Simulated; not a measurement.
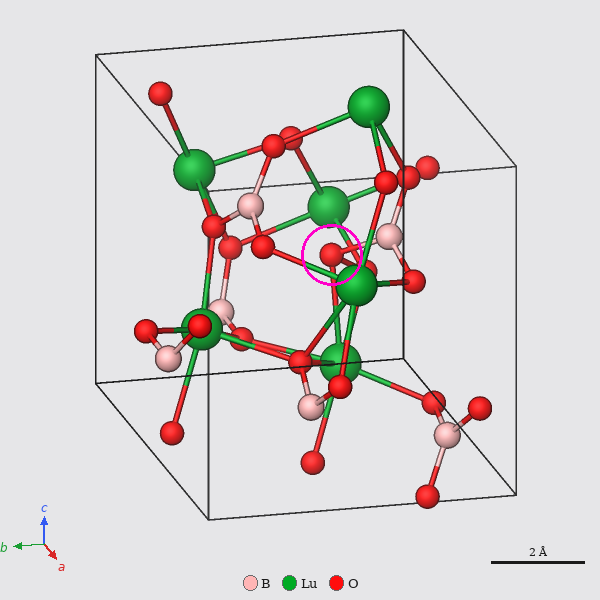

View from a general direction, drawn as a ball-and-stick model. The supercell is drawn as a box. The host is LuBO₃, in a cell of 30 sites, and the cell is neutral. A ring marks the defect's site.

Q: Name the defect and give its surroundings.

A: An interstitial oxygen atom. It is bonded to one B, one Lu and one O in a trigonal pyramidal arrangement (about 1.5 Å to B, 2.4 Å to Lu, 1.5 Å to O).

The atoms were relaxed in the host's cell with the program, DFT PBE, scalar-relativistic, plane waves, PAW.

Timing: the PBE relaxation behind this (31 atoms in its input) took 1.7 min of wall time on 8 threads of Intel Xeon 6975P-C (Granite Rapids). The machine was shared, so the time is rough. The program was a development build.
